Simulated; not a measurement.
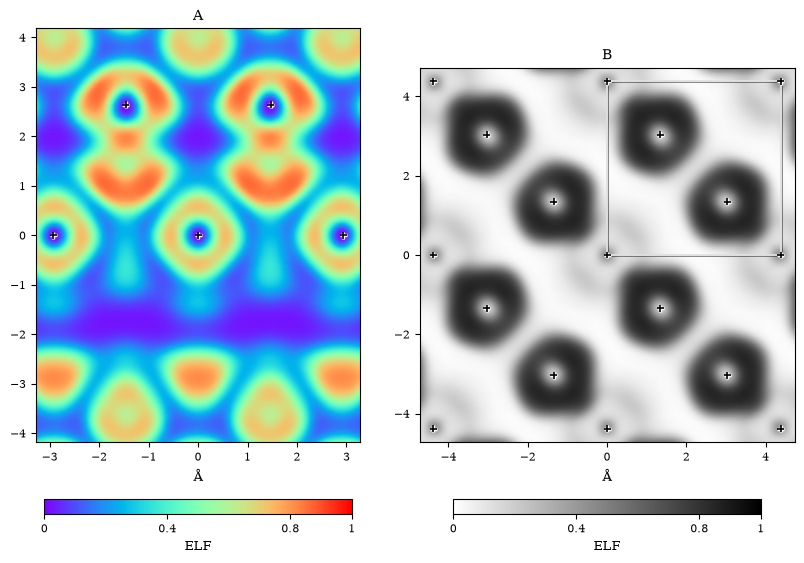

The electron localisation function of 2 systems, each on a plane through atoms (crosses mark nuclei in the plane).

Theory: DFT PBE, scalar-relativistic, plane waves, PAW.

System 1: WN₂, the (011) plane of the conventional cell. Space group P6₃/mmc; a point of a scan over the structure, not its minimum; a structure from a database of computed crystals, not necessarily the ambient phase; changed on purpose from its base cell (mode 18 frozen in at -0.040 Å, normal strain along z -0.0700); not relaxed (largest force 1.9 eV/Å); computed pressure about 40 GPa in this cell; PAW files of the earlier set (soft_1).

System 2: SiO₂, the (001) plane of the conventional cell. Space group P4₂/mnm; a point of a scan over the structure, not its minimum; a structure from a database of computed crystals, not necessarily the ambient phase; not relaxed (largest force 0.8 eV/Å); computed pressure about −7 GPa in this cell; PAW files of the earlier set (soft_1).

```
Si O
1.0
     4.37879    0.00000    0.00000
     0.00000    4.37879    0.00000
     0.00000    0.00000    2.61764
Si O
2 4
Direct
  0.50000 0.50000 0.50000
  0.00000 0.00000 0.00000
  0.69301 0.69301 0.00000
  0.19301 0.80699 0.50000
  0.30699 0.30699 0.00000
  0.80699 0.19301 0.50000
```

### Match each panel to its system.

Panel A is system 1, WN₂: the plane holds W and N. W–W (2.93 Å): the ELF is about 0.25 at the midpoint (no localised pair shows between them). Panel B is system 2, SiO₂: the plane holds Si and O. Si–O (1.90 Å): the ELF peaks at about 0.85 between the atoms.

Cost: of two timed runs behind this (PBE single point; inputs of 6 atoms), the shorter took 6.8 s of wall time and the longer 9.8 s, on 2 threads of Arm Neoverse N1. Launch command: `dft run input.yaml --threads 2 --pin off --max-ram 4096MiB --backend cpu --events-out ev --progress --plain --runs-dir out`. The hosts were shared, so the times are rough. The program was a development build.
